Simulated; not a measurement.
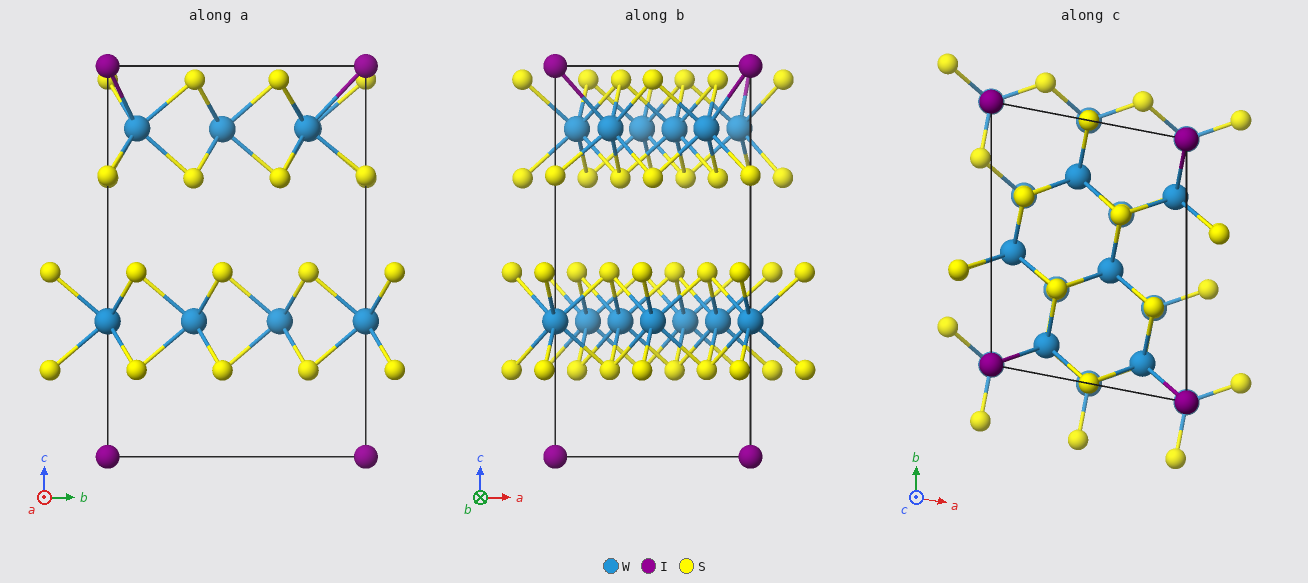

Shown here is a ball-and-stick view of the crystal, taken along the a axis, along the b axis and along the c axis. The parallelepiped is the cell (the run's own, in a reduced setting). Some atoms of the next cells are drawn as well.

Lattice parameters: a = 6.36 Å, b = 8.41 Å, c = 12.50 Å, α = 90.00°, β = 90.00°, γ = 100.89°.

The composition is W₁₂S₂₃I.

What does the coordination shell of S look like?

Answer. Each S has three W in a trigonal pyramidal arrangement at about 2.4 Å.

What kind of network do the bonds form?

Answer. The contacts within bonding distance build WS2 and W6S11I layers parallel to (001).

The structure was taken from a structure as deposited in the Crystallography Open Database, repeated into a supercell with a point defect put in. The atoms were relaxed in a fixed cell with DFT, PBE, plane-wave PAW, scalar-relativistic.

Time and hardware: a run of the calculation behind this (36 atoms in its input) took 6.3 min of wall time on 4 threads of Arm Neoverse V2, with a peak memory of 3.7 GiB. The host was shared, and the program was a development build.
